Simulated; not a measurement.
# SnS2: the cost of one run

Method: DFT PBE+D3(BJ), scalar-relativistic, plane waves, PAW.

3 further runs of the same task are left out: 3 set aside as unsound or not needed.

### Step 1. Starting point

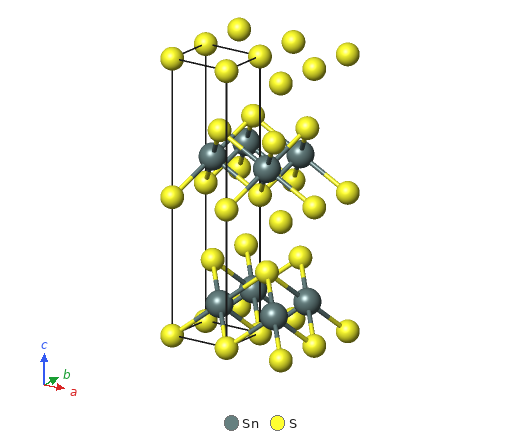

Start, viewed slightly off an axis; tin teal, sulfur yellow. 2×2×1 cells are drawn. Atoms on the faces are drawn again on the opposite ones.

Structure file:

```cif
data_structure
_symmetry_space_group_name_H-M 'P 1'
_symmetry_Int_Tables_number 1
_cell_length_a 3.6685
_cell_length_b 3.6685
_cell_length_c 11.6527
_cell_angle_alpha 90.000
_cell_angle_beta 90.000
_cell_angle_gamma 120.000
_cell_volume 135.81
loop_
_atom_site_label
_atom_site_type_symbol
_atom_site_fract_x
_atom_site_fract_y
_atom_site_fract_z
_atom_site_occupancy
Sn1 Sn 0.33333 0.66667 0.62508 1
Sn2 Sn 0.66667 0.33333 0.12508 1
S1 S 0.66667 0.33333 0.75188 1
S2 S 0.33333 0.66667 0.25188 1
S3 S 0.00000 0.00000 0.99804 1
S4 S 0.00000 0.00000 0.49804 1
```

It goes back to an entry of the Materials Project, which need not be the stable form.

It is the result of an earlier relaxation at this level (volume 22.64 Å³/atom; gap on the mesh: 1.08 eV).

Bulk energy on matching settings, from an earlier run: -2610.1324 eV/atom.

### Step 2. Cutting the (001) slab

Miller indices refer to the conventional cell of the relaxed bulk, P6_3mc (No. 186): a = 3.669 Å, b = 3.669 Å, c = 11.653 Å, α = 90.00°, β = 90.00°, γ = 120.00°.

Cut from the relaxed bulk: a (001) slab, 20.4 Å thick as cut, with 15 Å of vacuum; its outer planes are S (top) and S (bottom).

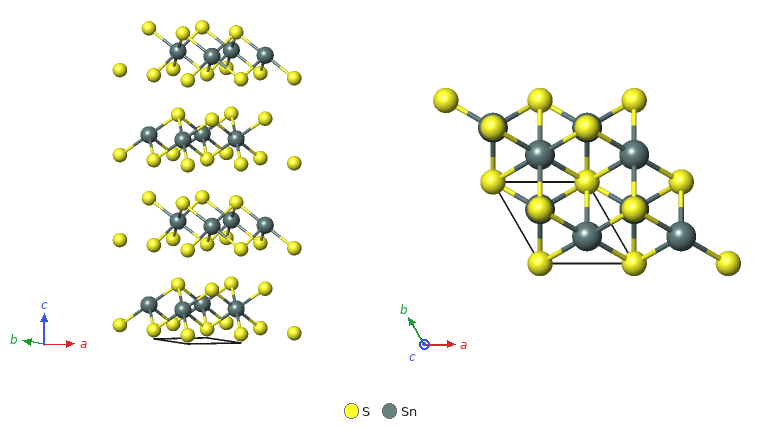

The slab as cut, seen from the side (left, normal up) and from above (right); sulfur yellow, tin teal. 2×2 surface cells are drawn, with atoms on the cell's edges repeated; the outline under the slab is one cell, and the vacuum is left out.

### Step 3. The slab as cut, atoms at the bulk's places

The cell repeats along c, and a dipole correction in the vacuum removes the field between the copies.

File input.yaml:

```yaml
crystal:
  lattice:
    - [3.668505713, 0.0, 0.0]
    - [-1.8342528565, 3.1770191414, 0.0]
    - [0.0, 0.0, 35.4369269362]
  atoms:
    - { symbol: S, position: [0.0, 0.0, 0.2116436342] }
    - { symbol: Sn, position: [0.3333333333, 0.6666666667, 0.253417755] }
    - { symbol: S, position: [0.6666666667, 0.3333333333, 0.2951132549] }
    - { symbol: S, position: [0.0, 0.0, 0.3760580045] }
    - { symbol: Sn, position: [0.6666666667, 0.3333333333, 0.4178321253] }
    - { symbol: S, position: [0.3333333333, 0.6666666667, 0.4595276252] }
    - { symbol: S, position: [0.0, 0.0, 0.5404723748] }
    - { symbol: Sn, position: [0.3333333333, 0.6666666667, 0.5822464956] }
    - { symbol: S, position: [0.6666666667, 0.3333333333, 0.6239419955] }
    - { symbol: S, position: [0.0, 0.0, 0.7048867451] }
    - { symbol: Sn, position: [0.6666666667, 0.3333333333, 0.7466608659] }
    - { symbol: S, position: [0.3333333333, 0.6666666667, 0.7883563658] }
basis:
  ecutwfc: 420
kpoints:
  mp_grid: { grid: [9, 9, 1] }
hamiltonian:
  xc: pbe
  dispersion: d3bj
scf:
  occupations: { method: gaussian, width: 0.05 }
output:
  forces: true
  stress: true
  eigenvalues: true
efield:
  axis: 3
  dipole_correction: true
  ramp_width: 0.04
```

On the command line:

```console
dft run input.yaml --threads 1 --pin off --max-ram 2560MiB --backend cpu --events-out ev --progress --plain --runs-dir out
```

**Question.** How long does this run take on 1 thread of Intel Xeon Platinum 8259CL at 2.50GHz (Skylake/Cascade Lake), shared host, and how much memory does it need?

About 40 s, with a peak of 0.7 GiB.
